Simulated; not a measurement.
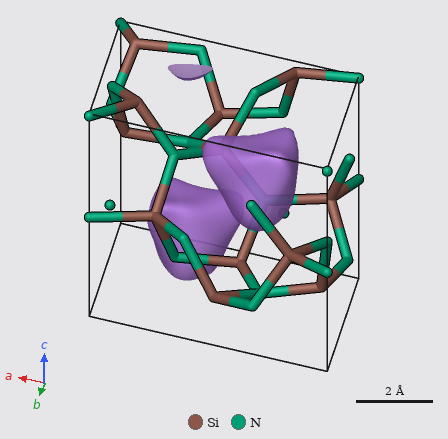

Crystal voids of Si3N4 (P31c, No. 159): the purple surface encloses the regions where the procrystal electron density, the sum of the densities of spherically averaged neutral Hartree-Fock atoms, is below 0.01 e/bohr³ (1×1×1 cells, view from a free direction). No self-consistent density enters. Pale faces close the region where the drawn box cuts it. The usual level for crystal voids is 0.002 e/bohr³; this crystal has almost no region below it, so a higher level is used, which marks the interstitial space of lowest density.

Source of the atomic positions: the end point of a relaxation with the program, DFT, r2SCAN, plane waves, PAW.

```xyz
28
Lattice="7.7523 0.0000 0.0000 -3.8762 6.7137 0.0000 0.0000 0.0000 5.6193" Properties=species:S:1:pos:R:3 pbc="T T T"
Si   -1.5717    3.8239    1.1031
Si    0.2213    6.1629    1.1031
Si    6.4355    1.1223    5.5546
Si    4.0975    0.5508    3.9128
Si   -0.3135    1.7015    2.7449
Si   -2.2459    6.1345    2.7449
Si    1.3504    3.4406    1.1031
Si    2.5594    5.5915    2.7449
Si    5.2266    3.2731    3.9128
Si    2.3044    2.8898    3.9128
Si    3.5627    5.0122    5.5546
Si    1.6303    0.5793    5.5546
N     1.1594    2.6198    2.6356
N    -2.1871    4.3997    2.6356
N     1.6891    2.3140    5.4453
N     1.0277    6.4079    2.6356
N     0.0000    0.0000    5.5583
N     6.5056    2.1135    4.1298
N     0.0000    0.0000    2.7487
N     3.8762    2.2379    3.6005
N     2.6294    4.6002    1.3201
N     4.9038    0.3058    5.4453
N     5.0356    4.0939    5.4453
N     0.0000    4.4758    0.7909
N    -1.2070    2.1365    1.3201
N     2.4537    0.0229    4.1298
N     2.6691    4.5773    4.1298
N    -1.4224    6.6908    1.3201
```

### What share of the cell is void by this measure?

The voids take about 5.3 % of the cell (15 Å³ of 292.5 Å³) and are bounded by about 41 Å² of surface per cell.

### What shape does the empty space take in three dimensions?

They are isolated pockets that do not connect across cells.

### How low does the density fall, and where?

To about 0.0038 e/bohr³ near 0.33, 0.67, 0.72 (fractional), 2.4 Å from the nearest nucleus.

### At what density do the voids first join through the crystal?

At about 0.019 e/bohr³, as a three-dimensional network.

Cost: the r2SCAN relaxation behind this (28 atoms in its input) took 11 s (wall time) on one NVIDIA H100 GPU, with 4 threads of AMD EPYC 7R13 (Zen 3). The host was shared, so the time is rough. The program was a development build.
